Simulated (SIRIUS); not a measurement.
```cif
data_structure
_symmetry_space_group_name_H-M 'P 1'
_symmetry_Int_Tables_number 1
_cell_length_a 10.7900
_cell_length_b 3.8200
_cell_length_c 4.3800
_cell_angle_alpha 90.000
_cell_angle_beta 90.000
_cell_angle_gamma 90.000
_cell_volume 180.53
loop_
_atom_site_label
_atom_site_type_symbol
_atom_site_fract_x
_atom_site_fract_y
_atom_site_fract_z
_atom_site_occupancy
Se1 Se 0.14800 0.25000 0.50300 1
Se2 Se 0.64800 0.25000 0.99700 1
Se3 Se 0.35200 0.75000 0.00300 1
Se4 Se 0.85200 0.75000 0.49700 1
Ge1 Ge 0.87900 0.25000 0.10600 1
Ge2 Ge 0.37900 0.25000 0.39400 1
Ge3 Ge 0.62100 0.75000 0.60600 1
Ge4 Ge 0.12100 0.75000 0.89400 1
```

Space group Pnma.

Method: SIRIUS 7.12.0, Kohn-Sham DFT of a periodic cell, PBEsol, all-electron FP-LAPW.

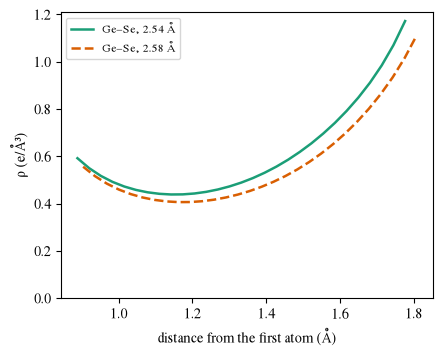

GeSe. Total electron density along straight lines between neighbouring atoms. The curves leave out the atomic cores.

**What can be read from the curves?**

Ge–Se (2.54 Å): the density is about 0.46 e/Å³ at the midpoint.
Ge–Se (2.58 Å): ρ at the midpoint is about 0.43 e/Å³.

Timing: the PBEsol single point behind this (8 atoms in its input) needed 27 min on one thread of Arm Neoverse V2. The host was shared, so the time is rough.
